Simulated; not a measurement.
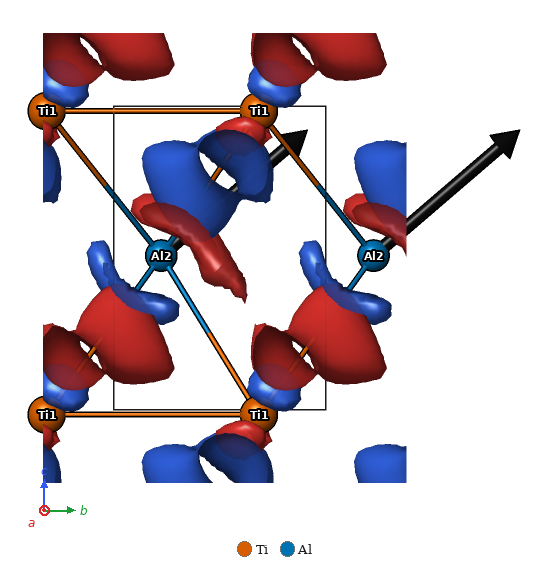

Figure 1: TiAl. Al2 was moved by 0.15 Å roughly along [0 2 1] in the axes of the cell drawn (arrow, not to scale). Change of the density less the rigid motion of the neutral atom's own density: blue surfaces at +0.008 and red ones at −0.008 e/Å³, in the cell of the calculation (origin moved) seen along the a axis.

Space group P4/mmm.

Method: DFT PBE, scalar-relativistic, plane waves, PAW.

The plotted fields are those of the smooth pseudo-waves, so they aren't physical inside the PAW spheres.

**Describe the electronic response.**

About 0.07 e is rearranged in the cell. Outside the cores the largest gain, 0.014 e/Å³, lies 1.3 Å from a titanium nucleus and 1.8 Å from an aluminium one, and the largest loss, 0.013 e/Å³, lies 1.3 Å from a titanium nucleus and 2.0 Å from an aluminium one.

**What restoring force does the calculation give for this move?**

The force on it changes by 0.76 eV/Å along the move, against it: a stiffness of about 5.1 eV/Å² for this sublattice shift.

Run times: 33 s (moved atom) and 12 s (base cell), on 1 thread of Arm Neoverse V1, with other jobs on the host.
